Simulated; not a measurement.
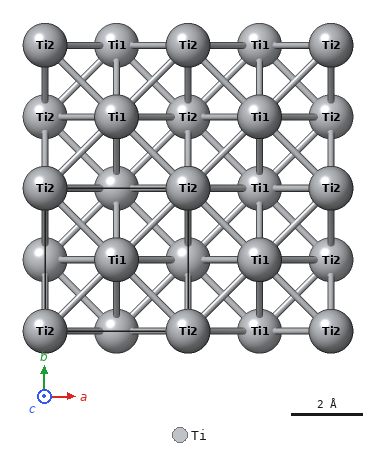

Starting structure of crystalline Ti (set up in Fm-3m). The picture is a ball-and-stick view of the conventional cell (2 times the calculation's cell), repeated 2 × 2 × 1 with one cell outlined, seen along the c axis. Lengths and directions refer to the drawn axes.

Computed with DFT PBEsol, scalar-relativistic, plane waves, PAW.

Settings: plane-wave cutoff 420 eV; k-point mesh 12 × 12 × 8; occupations gaussian; smearing width 0.15 eV; no spin polarisation.

```
Ti
1.0
     0.00000   -2.02792   -2.02792
     0.00000    2.02792   -2.02792
     4.05584    0.00000    0.00000
Ti
2
Direct
  0.50000 0.50000 0.50000
  0.00000 0.00000 0.00000
```

### Predict the outcome.

The atoms keep their places relative to the cell (all moves are under 0.005 Å). The drawn cell changes at constant volume: a 4.056 → 4.083 Å (+0.7 %), b = c 4.056 → 4.043 Å (−0.3 %). Near-neighbour distances that change, for instance: Ti1–Ti1 2.868 → 2.859 Å, Ti1–Ti2 2.868 → 2.873 Å. Within 0.06 Å the space group is Fm-3m at the start and Fm-3m at the end; at a tighter tolerance it can be lower.
